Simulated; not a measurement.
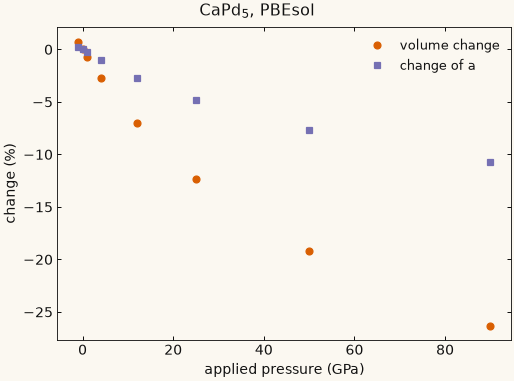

How it was computed, with an electronic-structure code: volume, enthalpy and cell of a crystal along a series of hydrostatic pressures at zero temperature, keeping its symmetry; changes are against the given cell; the k mesh follows the cell and the gap; plane waves with PAW datasets, Γ-centred k mesh. Level: PBEsol, no spin polarisation.

wave cutoff 420 eV; occupations Gaussian; k mesh at zero pressure 12×12×8; smearing width at zero pressure 0.1 eV.

Cell as given: a = 5.260 Å, b = 5.260 Å, c = 4.381 Å, α = 90.00°, β = 90.00°, γ = 120.00°; 6 atoms.

Figure. Volume change and change of a against applied pressure for CaPd₅, space group P6/mmm (No. 191).

The change of b equals the change of a.

The volume change falls from 0.75 % at applied pressure −1 GPa to −26.30 % at 90 GPa. The change of a falls from 0.28 % at applied pressure −1 GPa to −10.69 % at 90 GPa. The solid is metallic at every point.

Limits of the calculation: far from the equilibrium volume.

Timing: 8 timed runs behind this (inputs of 6 atoms) needed 32 s to 2.6 min of wall time each (median 37 s), on one thread of AMD EPYC 9R45 (Zen 5) or Arm Neoverse V1. Among them: PBEsol cell relaxation, 2.6 min. The hosts were shared, and the program was a development build.
